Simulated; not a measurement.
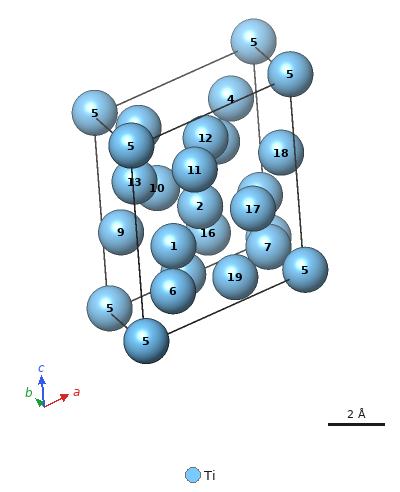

The starting structure (spheres-only view of the cell of the calculation, seen slightly off an axis; atoms are numbered from 1 in the order of the input). An atom can appear more than once, as a periodic image.

Nudged elastic band, with input and output: Ti (part 1 of 3)

The run: nudged elastic band of Ti (defect cell, 19 atoms in the cell). Method and program: DFT PBE, scalar-relativistic, plane waves, PAW, no spin polarisation.

The structure derives from a Materials Project entry. It belongs to a series of runs on one base structure; here: climbing-image band for the jump of Ti by 0.65 A. Figures and captions count atoms from 1; the log counts them from 0 in places.

## Output
```
Warning: neb: disabling space-group detection — the band's intermediate images generally break the endpoint symmetry, so no spatial operation reduces the k-mesh or symmetrises the density, except that a semilocal band can use its path's symmetry ahead of convergence; time reversal is kept, so that k and −k are solved as one point where they differ and the mesh holds both, and exact exchange and, on two spinor components, a DFT+U term hold to it where the run has them: on two components no moment then forms, and a state that bears one, which a typed moment (crystal.atoms[].spin; refused beside efield: under a hybrid functional) reaches, can lie lower, under hf by electronvolts; crystal.symmetry.detect: false (a key that needs symmetry detection or time reversal refuses this as the deck is read) with time_reversal: false beside it drops time reversal too
Engine: dft, x86_64-unknown-linux-gnu
Pseudopotentials: kind: paw
Pseudopotential: Ti, paw, valence charge 12, recommended cutoff 420 eV (normal), Ti.paw
Functional definition: PBE
  parameter kappa = 0.804
  parameter beta = 0.06672455060314922
  exchange = pbe_x(kappa = kappa, mu = beta*pi^2/3)
  correlation = pbe_c(beta = beta)
parallel-image band execution: 4 concurrent image workers
NEB image 0
Crystal: 19 atoms, lattice volume = 308.635 Å³
Basis set: ecut = 420 eV, 6025 PW (Γ), exchange–correlation on 100×100×100 points (8 copies of the dense FFT grid, shifted against one another)
Bands: 137, of which v1, the nominal top of the filled ones, is band 114 counted from 1 (113 counted from 0)
Symmetry: 1 space group operations
k-points: 32 of 64 (time reversal used)
Non-local potential: Ti, projectors of the file, l = 0: 3, l = 1: 2, l = 2: 3, l = 3: 1
PAW form: soft (Blöchl's): semilocal exchange-correlation on the pseudo side does not see the compensation charge
PAW one-centre angular grid: Ti, 590 points (default); XC on 64 Gauss nodes
Initial density: superposition of atomic densities (neutral atoms: chi_scale 0, normalization atom), corrected by the library's trained network
Initial wavefunctions: pseudopotential atomic-orbital guess
Functional: x = pbe(κ = 0.804, μ = 0.2195149727645171), c = pbe(β = 0.06672455060314922)
SCF iter   1: F=—  HF=-47491.148140 eV  |F-HF|=—  |Δ(HF+E_count)|=         —  Δρ=9.16e-3  dr2=5.40e-1  ethr=1.77e-3  ⟨swp⟩=6.8  Hψ=18344  notcnv=0
preconditioner: auto → Kerker (q_TF=auto, 2.594 Å⁻¹)  [metal: Δε(μ)=0.001 eV  Ē_g=2.514 eV  σ=0.100 eV  W_gap=0.01  n_scr=88 (ndim 8)  ℏωp=18.4 eV  f_vac=0.000  D(μ)=21.89/eV (n_scr^D=240)]
SCF iter   2: F=—  HF=-47491.117572 eV  |F-HF|=—  |Δ(HF+E_count)|=   3.06e-2  Δρ=4.39e-3  dr2=1.10e-1  ethr=2.37e-4  ⟨swp⟩=1.0  Hψ=5056  notcnv=0
SCF iter   3: F=—  HF=-47491.109328 eV  |F-HF|=—  |Δ(HF+E_count)|=   8.24e-3  Δρ=9.29e-4  dr2=2.79e-3  ethr=4.83e-5  ⟨swp⟩=2.0  Hψ=4904  notcnv=0
SCF iter   4: F=—  HF=-47491.109126 eV  |F-HF|=—  |Δ(HF+E_count)|=   2.02e-4  Δρ=2.58e-4  dr2=2.65e-4  ethr=1.22e-6  ⟨swp⟩=2.0  Hψ=5281  notcnv=0
SCF iter   5: F=—  HF=-47491.109100 eV  |F-HF|=—  |Δ(HF+E_count)|=   2.60e-5  Δρ=7.27e-5  dr2=2.13e-5  ethr=1.16e-7  ⟨swp⟩=2.0  Hψ=5195  notcnv=0
SCF iter   6: F=—  HF=-47491.108977 eV  |F-HF|=—  |Δ(HF+E_count)|=   1.23e-4  Δρ=2.11e-5  dr2=1.48e-6  ethr=9.32e-9  ⟨swp⟩=2.0  Hψ=5406  notcnv=0  defer=2
SCF iter   7: F=—  HF=-47491.108977 eV  |F-HF|=—  |Δ(HF+E_count)|=   9.38e-8  Δρ=5.43e-6  dr2=1.35e-7  ethr=6.48e-10  ⟨swp⟩=2.0  Hψ=5275  notcnv=0  defer=2
SCF iter   8: F=-47491.108977 eV  HF=-47491.108977 eV  |F-HF|=9.96e-9  |Δ(HF+E_count)|=   1.10e-8  Δρ=1.67e-6  dr2=1.31e-8  ethr=4.39e-11  ⟨swp⟩=3.0  Hψ=11882  notcnv=0
SCF 1 converged in 8 iterations: F = -47491.108977 eV  dr2 = 1.31e-8
  greatest PAW one-centre occupation: 0.999 electrons in one spin orbital (limit 2), on the Ti atom at site 4 (counted from 0), in its partial waves of l = 0
NSCF: frozen V_eff on 32 k-points
NEB image 6
SCF iter   1: F=—  HF=-47491.149061 eV  |F-HF|=—  |Δ(HF+E_count)|=         —  Δρ=9.17e-3  dr2=5.42e-1  ethr=1.77e-3  ⟨swp⟩=6.8  Hψ=18307  notcnv=0
preconditioner: auto → Kerker (q_TF=auto, 2.594 Å⁻¹)  [metal: Δε(μ)=0.005 eV  Ē_g=2.514 eV  σ=0.100 eV  W_gap=0.03  n_scr=88 (ndim 8)  ℏωp=18.4 eV  f_vac=0.000  D(μ)=21.90/eV (n_scr^D=240)]
SCF iter   2: F=—  HF=-47491.117494 eV  |F-HF|=—  |Δ(HF+E_count)|=   3.16e-2  Δρ=4.39e-3  dr2=1.10e-1  ethr=2.38e-4  ⟨swp⟩=1.0  Hψ=5056  notcnv=0
SCF iter   3: F=—  HF=-47491.109335 eV  |F-HF|=—  |Δ(HF+E_count)|=   8.16e-3  Δρ=9.32e-4  dr2=2.83e-3  ethr=4.80e-5  ⟨swp⟩=2.0  Hψ=4883  notcnv=0
SCF iter   4: F=—  HF=-47491.109128 eV  |F-HF|=—  |Δ(HF+E_count)|=   2.07e-4  Δρ=2.57e-4  dr2=2.72e-4  ethr=1.24e-6  ⟨swp⟩=2.0  Hψ=5287  notcnv=0
SCF iter   5: F=—  HF=-47491.109107 eV  |F-HF|=—  |Δ(HF+E_count)|=   2.13e-5  Δρ=7.20e-5  dr2=2.07e-5  ethr=1.19e-7  ⟨swp⟩=2.0  Hψ=5190  notcnv=0
SCF iter   6: F=—  HF=-47491.108977 eV  |F-HF|=—  |Δ(HF+E_count)|=   1.29e-4  Δρ=2.05e-5  dr2=1.40e-6  ethr=9.10e-9  ⟨swp⟩=2.0  Hψ=5394  notcnv=0  defer=2
SCF iter   7: F=—  HF=-47491.108977 eV  |F-HF|=—  |Δ(HF+E_count)|=   9.45e-8  Δρ=5.23e-6  dr2=1.37e-7  ethr=6.15e-10  ⟨swp⟩=2.0  Hψ=5277  notcnv=0  defer=2
SCF iter   8: F=-47491.108977 eV  HF=-47491.108977 eV  |F-HF|=9.49e-9  |Δ(HF+E_count)|=   1.00e-8  Δρ=1.56e-6  dr2=1.23e-8  ethr=4.39e-11  ⟨swp⟩=3.0  Hψ=11876  notcnv=0
SCF 2 converged in 8 iterations: F = -47491.108977 eV  dr2 = 1.23e-8
[... from here on the iterations of each SCF are left out, up to the last one ...]
NSCF: frozen V_eff on 32 k-points
NEB end point (image 0): max|allowed force component| = 1.466e-2 eV/Å (the criterion of neb.relax_end_points is 1.000e-2)
NEB end point (image 6): max|allowed force component| = 1.465e-2 eV/Å (the criterion of neb.relax_end_points is 1.000e-2)
NEB image 1
preconditioner: auto → Kerker (q_TF=auto, 2.594 Å⁻¹)  [metal: Δε(μ)=0.003 eV  Ē_g=2.470 eV  σ=0.100 eV  W_gap=0.02  n_scr=88 (ndim 8)  ℏωp=18.4 eV  f_vac=0.000  D(μ)=24.55/eV (n_scr^D=288)]
SCF 3 converged in 8 iterations: F = -47490.744704 eV  dr2 = 1.26e-8
NEB image 2
preconditioner: auto → Kerker (q_TF=auto, 2.594 Å⁻¹)  [metal: Δε(μ)=0.002 eV  Ē_g=2.431 eV  σ=0.100 eV  W_gap=0.01  n_scr=88 (ndim 8)  ℏωp=18.4 eV  f_vac=0.000  D(μ)=29.29/eV (n_scr^D=360)]
SCF 4 converged in 8 iterations: F = -47490.168797 eV  dr2 = 1.16e-8
NEB image 3
preconditioner: auto → Kerker (q_TF=auto, 2.594 Å⁻¹)  [metal: Δε(μ)=0.002 eV  Ē_g=2.418 eV  σ=0.100 eV  W_gap=0.01  n_scr=88 (ndim 8)  ℏωp=18.4 eV  f_vac=0.000  D(μ)=32.04/eV (n_scr^D=414)]
SCF 5 converged in 8 iterations: F = -47489.934493 eV  dr2 = 9.38e-9
NEB image 4
SCF 6 converged in 8 iterations: F = -47490.168797 eV  dr2 = 1.17e-8
NEB image 5
preconditioner: auto → Kerker (q_TF=auto, 2.594 Å⁻¹)  [metal: Δε(μ)=0.003 eV  Ē_g=2.470 eV  σ=0.100 eV  W_gap=0.02  n_scr=88 (ndim 8)  ℏωp=18.4 eV  f_vac=0.000  D(μ)=24.59/eV (n_scr^D=288)]
SCF 7 converged in 8 iterations: F = -47490.744704 eV  dr2 = 1.35e-8
NEB iter   1: max|band force component| = 9.045e-1 eV/Å  barrier→ = 1.1745 eV  barrier← = 1.1745 eV  Δτ_max = 0.1848 Å  (56 SCF iters)
NEB image 1
Initial density: handed on by an earlier stage of this run
Initial wavefunctions: those handed on with the density
preconditioner: auto → Kerker (q_TF=auto, 2.594 Å⁻¹)  [metal: Δε(μ)=0.001 eV  Ē_g=2.464 eV  σ=0.100 eV  W_gap=0.01  n_scr=88 (ndim 8)  ℏωp=18.4 eV  f_vac=0.000  D(μ)=22.95/eV (n_scr^D=252)]
SCF 8 converged in 8 iterations: F = -47490.906047 eV  dr2 = 1.53e-8
NEB image 2
preconditioner: auto → Kerker (q_TF=auto, 2.594 Å⁻¹)  [metal: Δε(μ)=0.006 eV  Ē_g=2.426 eV  σ=0.100 eV  W_gap=0.03  n_scr=88 (ndim 8)  ℏωp=18.4 eV  f_vac=0.000  D(μ)=26.76/eV (n_scr^D=324)]
SCF 9 converged in 8 iterations: F = -47490.578478 eV  dr2 = 2.32e-8
NEB image 3
preconditioner: auto → Kerker (q_TF=auto, 2.594 Å⁻¹)  [metal: Δε(μ)=0.002 eV  Ē_g=2.416 eV  σ=0.100 eV  W_gap=0.01  n_scr=88 (ndim 8)  ℏωp=18.4 eV  f_vac=0.000  D(μ)=28.53/eV (n_scr^D=348)]
SCF 10 converged in 8 iterations: F = -47490.487843 eV  dr2 = 1.93e-8
NEB image 4
SCF 11 converged in 8 iterations: F = -47490.578478 eV  dr2 = 2.32e-8
NEB image 5
SCF 12 converged in 8 iterations: F = -47490.906047 eV  dr2 = 1.53e-8
NEB iter   2: max|band force component| = 3.783e-1 eV/Å  barrier→ = 0.6211 eV  barrier← = 0.6211 eV  CI = image 3  Δτ_max = 0.1105 Å  (40 SCF iters)
[... from here on the SCF iterations and repeated set-up lines of each step are left out, up to the last step ...]
NEB image 1
SCF 13 converged in 8 iterations: F = -47490.956498 eV  dr2 = 1.65e-8
NEB image 2
SCF 14 converged in 8 iterations: F = -47490.730746 eV  dr2 = 3.33e-8
NEB image 3
SCF 15 converged in 8 iterations: F = -47490.630606 eV  dr2 = 2.69e-8
NEB image 4
SCF 16 converged in 8 iterations: F = -47490.730746 eV  dr2 = 3.32e-8
NEB image 5
SCF 17 converged in 8 iterations: F = -47490.956498 eV  dr2 = 1.65e-8
NEB iter   3: max|band force component| = 4.161e-1 eV/Å  barrier→ = 0.4784 eV  barrier← = 0.4784 eV  CI = image 3  Δτ_max = 0.0556 Å  (40 SCF iters)
NEB image 1
SCF 18 converged in 7 iterations: F = -47490.984593 eV  dr2 = 2.89e-8
NEB image 2
SCF 19 converged in 8 iterations: F = -47490.789794 eV  dr2 = 7.78e-9
NEB image 3
SCF 20 converged in 7 iterations: F = -47490.671608 eV  dr2 = 4.02e-8
NEB image 4
SCF 21 converged in 8 iterations: F = -47490.789794 eV  dr2 = 7.79e-9
NEB image 5
SCF 22 converged in 7 iterations: F = -47490.984593 eV  dr2 = 2.90e-8
NEB iter   4: max|band force component| = 3.588e-1 eV/Å  barrier→ = 0.4374 eV  barrier← = 0.4374 eV  CI = image 3  Δτ_max = 0.0558 Å  (37 SCF iters)
NEB image 1
SCF 23 converged in 7 iterations: F = -47491.002726 eV  dr2 = 4.70e-8
NEB image 2
SCF 24 converged in 8 iterations: F = -47490.820173 eV  dr2 = 1.35e-8
NEB image 3
SCF 25 converged in 7 iterations: F = -47490.710235 eV  dr2 = 3.55e-8
NEB image 4
SCF 26 converged in 8 iterations: F = -47490.820173 eV  dr2 = 1.35e-8
NEB image 5
SCF 27 converged in 7 iterations: F = -47491.002726 eV  dr2 = 4.68e-8
NEB iter   5: max|band force component| = 3.341e-1 eV/Å  barrier→ = 0.3987 eV  barrier← = 0.3987 eV  CI = image 3  Δτ_max = 0.0997 Å  (37 SCF iters)
NEB image 1
SCF 28 converged in 6 iterations: F = -47491.004959 eV  dr2 = 7.06e-8
NEB image 2
SCF 29 converged in 7 iterations: F = -47490.834155 eV  dr2 = 3.04e-8
NEB image 3
SCF 30 converged in 8 iterations: F = -47490.743665 eV  dr2 = 4.20e-9
NEB image 4
SCF 31 converged in 7 iterations: F = -47490.834155 eV  dr2 = 3.06e-8
NEB image 5
SCF 32 converged in 6 iterations: F = -47491.004959 eV  dr2 = 7.06e-8
NEB iter   6: max|band force component| = 1.643e-1 eV/Å  barrier→ = 0.3653 eV  barrier← = 0.3653 eV  CI = image 3  Δτ_max = 0.1118 Å  (34 SCF iters)
NEB image 1
SCF 33 converged in 6 iterations: F = -47491.008330 eV  dr2 = 7.52e-8
NEB image 2
SCF 34 converged in 8 iterations: F = -47490.839425 eV  dr2 = 1.32e-8
NEB image 3
SCF 35 converged in 6 iterations: F = -47490.753141 eV  dr2 = 6.70e-8
NEB image 4
SCF 36 converged in 8 iterations: F = -47490.839425 eV  dr2 = 1.32e-8
NEB image 5
SCF 37 converged in 6 iterations: F = -47491.008330 eV  dr2 = 7.52e-8
NEB iter   7: max|band force component| = 2.286e-1 eV/Å  barrier→ = 0.3558 eV  barrier← = 0.3558 eV  CI = image 3  Δτ_max = 0.0481 Å  (34 SCF iters)
NEB image 1
SCF 38 converged in 6 iterations: F = -47491.016507 eV  dr2 = 3.55e-8
NEB image 2
SCF 39 converged in 7 iterations: F = -47490.855475 eV  dr2 = 3.74e-8
NEB image 3
SCF 40 converged in 7 iterations: F = -47490.758586 eV  dr2 = 5.80e-8
NEB image 4
SCF 41 converged in 7 iterations: F = -47490.855475 eV  dr2 = 3.74e-8
NEB image 5
SCF 42 converged in 6 iterations: F = -47491.016507 eV  dr2 = 3.55e-8
NEB iter   8: max|band force component| = 9.292e-2 eV/Å  barrier→ = 0.3504 eV  barrier← = 0.3504 eV  CI = image 3  Δτ_max = 0.0273 Å  (33 SCF iters)
NEB image 1
SCF 43 converged in 6 iterations: F = -47491.004630 eV  dr2 = 9.02e-8
NEB image 2
SCF 44 converged in 6 iterations: F = -47490.855584 eV  dr2 = 2.81e-8
NEB image 3
SCF 45 converged in 6 iterations: F = -47490.761379 eV  dr2 = 4.53e-8
NEB image 4
SCF 46 converged in 6 iterations: F = -47490.855583 eV  dr2 = 2.81e-8
NEB image 5
SCF 47 converged in 6 iterations: F = -47491.004630 eV  dr2 = 9.02e-8
NEB iter   9: max|band force component| = 6.928e-2 eV/Å  barrier→ = 0.3476 eV  barrier← = 0.3476 eV  CI = image 3  Δτ_max = 0.0559 Å  (30 SCF iters)
NEB image 1
SCF 48 converged in 6 iterations: F = -47490.996608 eV  dr2 = 3.08e-8
NEB image 2
SCF 49 converged in 7 iterations: F = -47490.859960 eV  dr2 = 3.27e-8
NEB image 3
SCF 50 converged in 6 iterations: F = -47490.761993 eV  dr2 = 6.89e-9
NEB image 4
SCF 51 converged in 7 iterations: F = -47490.859960 eV  dr2 = 3.28e-8
NEB image 5
SCF 52 converged in 6 iterations: F = -47490.996608 eV  dr2 = 3.07e-8
NEB iter  10: max|band force component| = 8.459e-2 eV/Å  barrier→ = 0.3470 eV  barrier← = 0.3470 eV  CI = image 3  Δτ_max = 0.0279 Å  (32 SCF iters)
NEB image 1
SCF 53 converged in 6 iterations: F = -47490.988709 eV  dr2 = 3.92e-8
NEB image 2
SCF 54 converged in 7 iterations: F = -47490.864707 eV  dr2 = 1.86e-8
NEB image 3
SCF 55 converged in 6 iterations: F = -47490.762725 eV  dr2 = 1.37e-8
NEB image 4
SCF 56 converged in 7 iterations: F = -47490.864707 eV  dr2 = 1.86e-8
NEB image 5
SCF 57 converged in 6 iterations: F = -47490.988709 eV  dr2 = 3.93e-8
NEB iter  11: max|band force component| = 6.230e-2 eV/Å  barrier→ = 0.3463 eV  barrier← = 0.3463 eV  CI = image 3  Δτ_max = 0.0279 Å  (32 SCF iters)
NEB image 1
SCF 58 converged in 7 iterations: F = -47490.972847 eV  dr2 = 1.05e-8
NEB image 2
SCF 59 converged in 7 iterations: F = -47490.869814 eV  dr2 = 1.90e-8
NEB image 3
SCF 60 converged in 6 iterations: F = -47490.762986 eV  dr2 = 4.44e-9
NEB image 4
SCF 61 converged in 7 iterations: F = -47490.869815 eV  dr2 = 1.90e-8
NEB image 5
SCF 62 converged in 7 iterations: F = -47490.972848 eV  dr2 = 1.04e-8
NEB iter  12: max|band force component| = 7.979e-2 eV/Å  barrier→ = 0.3460 eV  barrier← = 0.3460 eV  CI = image 3  Δτ_max = 0.0140 Å  (34 SCF iters)
NEB image 1
SCF 63 converged in 6 iterations: F = -47490.965343 eV  dr2 = 2.18e-8
NEB image 2
SCF 64 converged in 6 iterations: F = -47490.873950 eV  dr2 = 3.95e-8
NEB image 3
SCF 65 converged in 6 iterations: F = -47490.763259 eV  dr2 = 3.68e-9
NEB image 4
SCF 66 converged in 6 iterations: F = -47490.873949 eV  dr2 = 3.94e-8
NEB image 5
SCF 67 converged in 6 iterations: F = -47490.965342 eV  dr2 = 2.18e-8
NEB iter  13: max|band force component| = 9.029e-2 eV/Å  barrier→ = 0.3457 eV  barrier← = 0.3457 eV  CI = image 3  Δτ_max = 0.0140 Å  (30 SCF iters)
NEB image 1
SCF 68 converged in 6 iterations: F = -47490.957178 eV  dr2 = 2.50e-8
NEB image 2
SCF 69 converged in 6 iterations: F = -47490.877796 eV  dr2 = 4.82e-8
NEB image 3
SCF 70 converged in 6 iterations: F = -47490.763453 eV  dr2 = 3.02e-9
NEB image 4
SCF 71 converged in 6 iterations: F = -47490.877796 eV  dr2 = 4.81e-8
NEB image 5
SCF 72 converged in 6 iterations: F = -47490.957178 eV  dr2 = 2.51e-8
NEB iter  14: max|band force component| = 1.188e-1 eV/Å  barrier→ = 0.3455 eV  barrier← = 0.3455 eV  CI = image 3  Δτ_max = 0.0280 Å  (30 SCF iters)
NEB image 1
SCF 73 converged in 6 iterations: F = -47490.941074 eV  dr2 = 9.39e-8
NEB image 2
SCF 74 converged in 7 iterations: F = -47490.884702 eV  dr2 = 1.79e-8
```

Time and hardware: the PBE path search behind this (19 atoms in its input) took 69 min of wall time on 4 threads of Intel Xeon at 2.7 GHz, with a peak memory of 5.4 GiB. Command: `dft run input.yaml --threads 4 --pin off --max-ram 10240MiB --backend cpu --events-out ev --progress --plain --runs-dir out`. The host was shared, so the time is rough. The program was a development build.
